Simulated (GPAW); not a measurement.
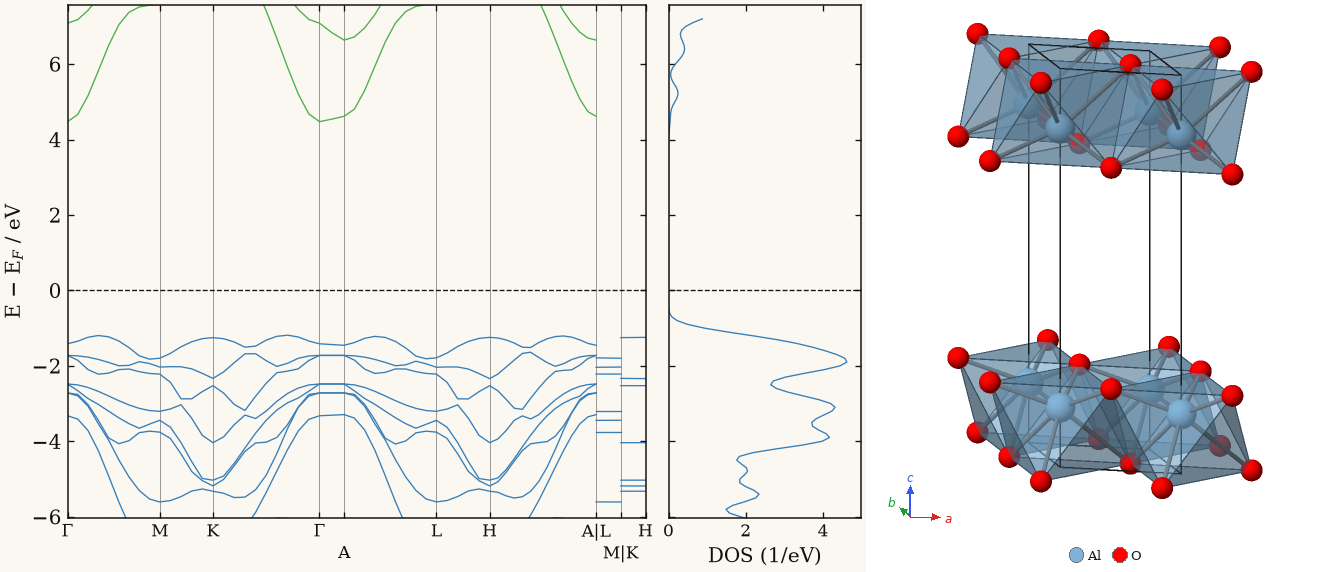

Band structure and density of states, beside the structure. Energies are counted from the Fermi level. The DOS curve is built from the levels of the k mesh with Gaussians 0.55 eV wide, which also blur the band edges; ripples of that width can come from the mesh.

System: Al₂O₃, space group P-6m2, 5 atoms in the cell.

```cif
data_structure
_symmetry_space_group_name_H-M 'P 1'
_symmetry_Int_Tables_number 1
_cell_length_a 2.8843
_cell_length_b 2.8843
_cell_length_c 9.3368
_cell_angle_alpha 90.000
_cell_angle_beta 90.000
_cell_angle_gamma 120.000
_cell_volume 67.27
loop_
_atom_site_label
_atom_site_type_symbol
_atom_site_fract_x
_atom_site_fract_y
_atom_site_fract_z
_atom_site_occupancy
Al1 Al 0.00000 0.00000 0.85001 1
Al2 Al 0.00000 0.00000 0.14999 1
O1 O 0.33333 0.66667 0.77768 1
O2 O 0.66667 0.33333 0.00000 1
O3 O 0.33333 0.66667 0.22232 1
```

Computed with GPAW: r2SCAN, GPAW PAW data sets (gpaw-data 1.2.1), no spin polarisation, no spin-orbit coupling, 9×9×3 k mesh, 800 eV cutoff.

Question: Read off the fundamental gap and say whether it is direct.

Answer: An insulator. The gap along this path is 5.66 eV and indirect, from the valence-band top between K and Γ to the conduction-band bottom at Γ; the smallest direct gap is 5.89 eV, at Γ. At H the top valence band lies only 0.06 eV lower.

Question: What are the direct gaps at Γ and A?

Answer: The direct gaps are 5.89 eV at Γ and 6.07 eV at A.

The PAW data sets were made with another functional. LDA, GGA and most meta-GGA functionals understate gaps. The cell is at −3 GPa in this functional. The usual form of Al2O3 is corundum.

Run time: the r2SCAN band structure behind this (5 atoms in its input) needed 7.1 min of wall time on one thread of Arm Neoverse N1. The host was shared with other jobs.
